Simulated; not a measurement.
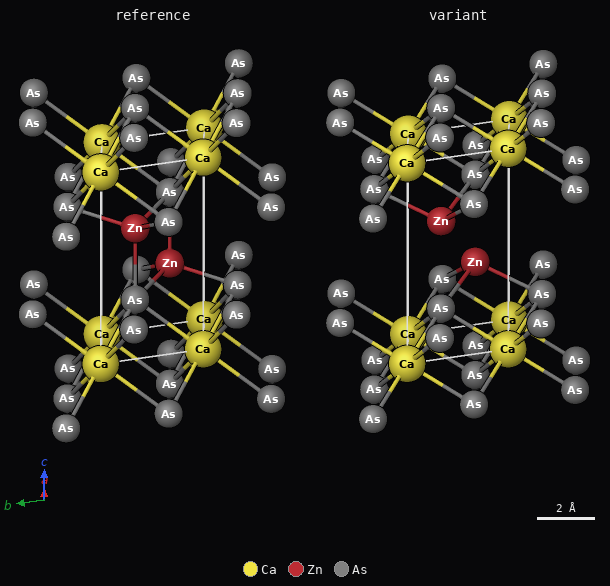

Left: a symmetric starting cell of CaZn2As2. Right: the same structure after one change, at the same scale. The picture is a ball-and-stick view of the cell of the calculation, seen from a free direction.

Computed with an electronic-structure code, DFT PBEsol, scalar-relativistic, plane waves, PAW. Set-up: plane-wave cutoff 420 eV; k-point mesh 12 × 12 × 6; occupations gaussian; smearing width 0.05 eV; no spin polarisation.

Q: Which change leads from the left to the right?

A: The cell is strained by +4.6 % along c and −1.4 % across it (volume +1.7 %) and atoms are displaced by up to 0.41 Å (root mean square over those that move 0.29 Å) relative to the cell. No relaxation follows. The starting cell wasn't computed here and needn't be at equilibrium, so pressure and forces aren't due to the change alone.

Q: And its effect?

A: Among the bonded contacts that change: As–Zn 2.608 → 3.196 Å, As–Ca 3.009 → 2.796 Å, As–Zn 2.527 → 2.642 Å. The space group stays P-3m1 (No. 164). The pressure is −2.2 GPa (not all of it need come from the change, since the unchanged cell can be under pressure at this level too). The principal stresses (compression positive) are −7.9 GPa along c and 0.7 GPa across it. The largest forces, 2.7 eV/Å, act on 2 As atoms of the calculation's cell. The forces mostly point back along the displacements (cosine −0.95).

Cost: the PBEsol single point behind this (5 atoms in its input) took 44 s (wall time) on one thread (processor not recorded). The program was a development build.
